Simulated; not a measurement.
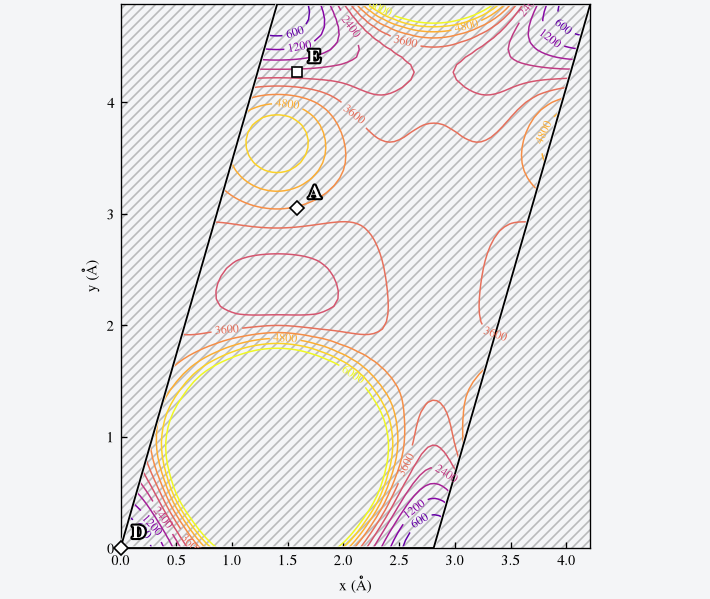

NiO2 (R-3m, No. 166; 12 atoms in the cell). 
- Gamma surface: rigid slide across a plane, one fault a cell; the plane is (1 0 1) of the conventional cell, and the faces at the cut hold O and Ni.
- Places are given modulo a cell vector. The map is drawn in real space over the plane of the slide.
- Nothing is relaxed (rigid halves, spacing across the cut fixed).
- The grid has 8 × 8 points; 32 points were computed and 25 follow by symmetry. At 7 points there is no value (left out of the scan, as a rule where atoms come close).
- Energies are in mJ/m², from the lowest grid point.
- The band gap closes in part of the range.
- Theory: DFT PBE+D3(BJ), scalar-relativistic, plane waves, PAW. Settings: cutoff 520 eV, k-mesh 10×6×3 in the order of the run's cell vectors, fermi-dirac smearing 0.05 eV, no spin polarisation.

Drawn: contour lines labelled in mJ/m² (none above 6000), the outline of one cell of the plane, hatched blanks where no value was computed, lettered points. Between grid points the surface is interpolated.

Question: Is E the lowest point of the computed grid?

Answer: No. E lies 2598 mJ/m² above the lowest grid point, which is at (0/8, 0/8) of the cell vectors.

Question: What kind of point is each of A, D, E: minimum, saddle, maximum or slope?

Answer: A: on a slope; D: minimum; E: on a slope. (In these two coordinates alone; a stationary point may lie a little off the grid point.)

Question: Rank the lettered points by energy, lowest first.

Answer: D (0 mJ/m²), E (2598 mJ/m²), A (4153 mJ/m²).

Run time: the run behind this (12 atoms in its input) took 22 min (wall time) on 2 threads of Intel Xeon 6975P-C (Granite Rapids). Command: `dft run input.yaml --threads 2 --pin off --max-ram 4096MiB --backend cpu --events-out ev --progress --plain --runs-dir out`. The host was shared, and the program was a development build.
